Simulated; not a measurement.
A series of calculations on As

Part 1: A change

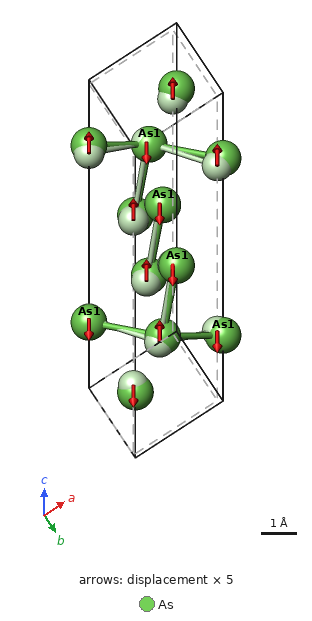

A symmetric starting cell of As, drawn pale, and a changed version of it, drawn solid. The red arrows show how the atoms are displaced (without the part that the change of the cell carries along), magnified 5 times. Besides, the cell is strained by +1.5 % along c and +4.5 % across it (volume +10.7 %). The picture is a ball-and-stick view of the conventional cell (3 times the calculation's cell), seen from a free direction. Lengths and directions refer to the drawn axes.

The calculation used DFT PBE, scalar-relativistic, plane waves, PAW. Settings: plane-wave cutoff 420 eV; k-point mesh 15 × 15 × 15; occupations gaussian; smearing width 0.1 eV; no spin polarisation.

How are the atoms displaced, and what does the calculation give?

Answer. Atoms are displaced by 0.15 Å relative to the cell. No relaxation follows. The starting cell wasn't computed here and needn't be at equilibrium, so the pressure needn't be due to the change alone. Among the bonded contacts that change: As–As 2.516 → 2.473 Å. The space group stays R-3m (No. 166). The pressure is 2.6 GPa (not all of it need come from the change, since the unchanged cell can be under pressure at this level too). The principal stresses (compression positive) are 3.8 GPa along c and 2.1 GPa across it. The largest forces, 1.9 eV/Å, act on 2 As atoms of the calculation's cell. The forces point straight back along the displacements (cosine −1.00).

Part 2: A change

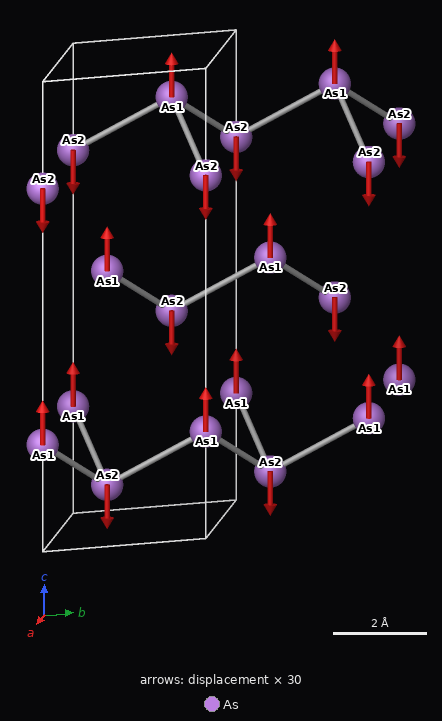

A symmetric starting cell of As. The red arrows show how the atoms are displaced (without the part that the change of the cell carries along), magnified 30 times. Besides, the cell is strained by +10.1 % along c and +1.1 % across it (volume +12.4 %). A ball-and-stick model of the conventional cell (3 times the calculation's cell), repeated 1 × 2 × 1 with one cell outlined, seen slightly off an axis. Lengths and directions refer to the drawn axes.

Method: DFT PBE, scalar-relativistic, plane waves, PAW. Settings: plane-wave cutoff 420 eV; k-point mesh 15 × 15 × 15; occupations gaussian; smearing width 0.1 eV; no spin polarisation.

Q: Describe the displacements and the computed response.

A: Atoms are displaced by 0.03 Å relative to the cell: As1 0.03 Å along +c. No relaxation follows. The starting cell wasn't computed here and needn't be at equilibrium, so the pressure needn't be due to the change alone. The pressure is −4.6 GPa (not all of it need come from the change, since the unchanged cell can be under pressure at this level too). The principal stresses (compression positive) are −6.9 GPa along c and −3.4 GPa across it. The largest forces, 1.2 eV/Å, act on As1 and As2; on As1 it points along −c. The forces point straight back along the displacements (cosine −1.00). Near-neighbour distances before and after: As–As 2.516 → 2.639 Å. The space group stays R-3m (No. 166).

Part 3: Distortion

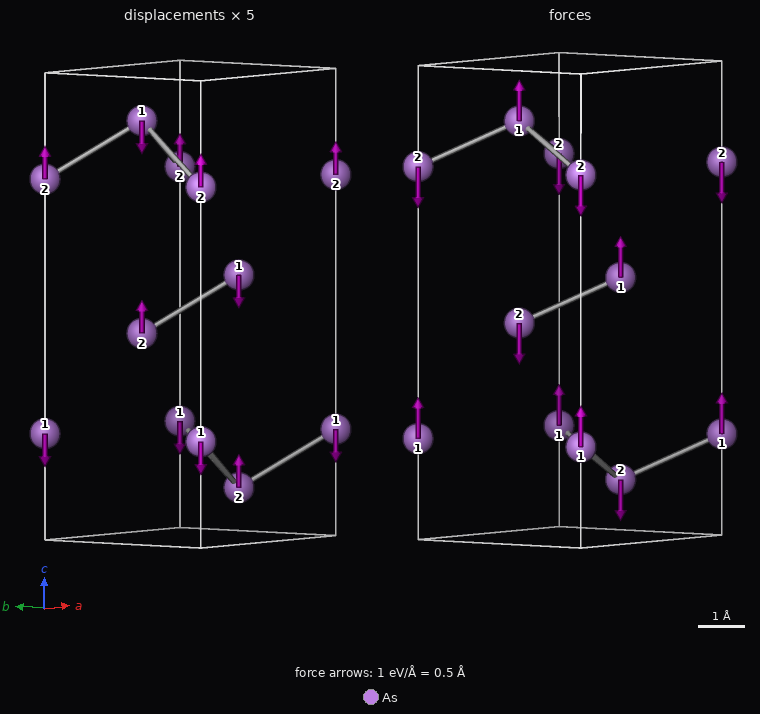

Left: a symmetric starting cell of As, with purple arrows for the displacements applied to it (without the part that the change of the cell carries along). Right: the displaced structure with the computed forces. Besides, the cell is strained by +1.5 % along c and +4.5 % across it (volume +10.7 %). The picture is a ball-and-stick view of the conventional cell (3 times the calculation's cell), seen from a free direction. Lengths and directions refer to the drawn axes.

Computed with DFT PBE, scalar-relativistic, plane waves, PAW. Set-up: plane-wave cutoff 420 eV; k-point mesh 15 × 15 × 15; occupations gaussian; smearing width 0.1 eV; no spin polarisation.

Describe the distortion and the response.

Atoms are displaced by 0.15 Å relative to the cell: As1 0.15 Å along −c. No relaxation follows. The starting cell wasn't computed here and needn't be at equilibrium, so the pressure needn't be due to the change alone. The pressure is 2.6 GPa (not all of it need come from the change, since the unchanged cell can be under pressure at this level too). The principal stresses (compression positive) are 3.8 GPa along c and 2.1 GPa across it. The largest forces, 1.9 eV/Å, act on As1 and As2; on As1 it points along +c. The forces point straight back along the displacements (cosine −1.00). Some distances before and after: As–As 2.516 → 2.473 Å. The space group stays R-3m (No. 166).

Part 4: Distortion

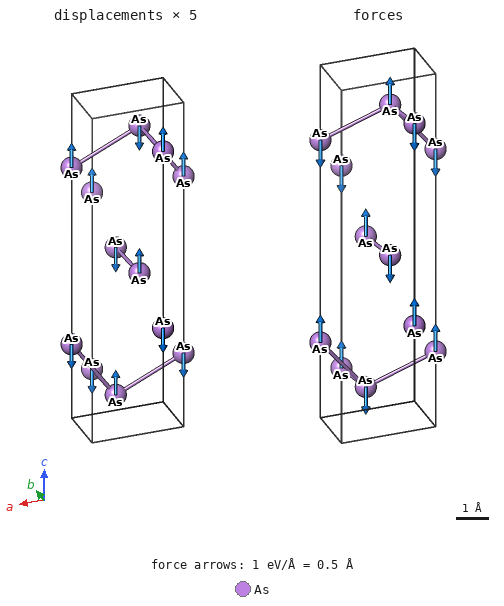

Left: a symmetric starting cell of As, with blue arrows for the displacements applied to it (without the part that the change of the cell carries along). Right: the displaced structure with the computed forces. Besides, the cell is strained by +8.9 % along c and +2.9 % across it (volume +15.2 %). A ball-and-stick model of the conventional cell (3 times the calculation's cell), seen from a free direction. Lengths and directions refer to the drawn axes.

Level of theory: DFT PBE, scalar-relativistic, plane waves, PAW. Set-up: plane-wave cutoff 420 eV; k-point mesh 15 × 15 × 15; occupations gaussian; smearing width 0.1 eV; no spin polarisation.

**How do the forces relate to the distortion?**

Atoms are displaced by 0.16 Å relative to the cell. No relaxation follows. The starting cell wasn't computed here and needn't be at equilibrium, so the pressure needn't be due to the change alone. The pressure is 2.4 GPa (not all of it need come from the change, since the unchanged cell can be under pressure at this level too). The principal stresses (compression positive) are 3.4 GPa along c and 1.9 GPa across it. The largest forces, 1.8 eV/Å, act on 2 As atoms of the calculation's cell. The forces point straight back along the displacements (cosine −1.00). Some distances before and after: As–As 2.516 → 2.471 Å. The space group stays R-3m (No. 166).

Timing: 3 timed runs behind this (PBE single point; inputs of 2 atoms) took 30 to 44 s of wall time each, on one thread (processor not recorded). Launch command: `dft run input.yaml --threads 1 --pin off --max-ram 1331MiB --backend cpu --events-out ev --progress --plain --runs-dir out`. The program was a development build.
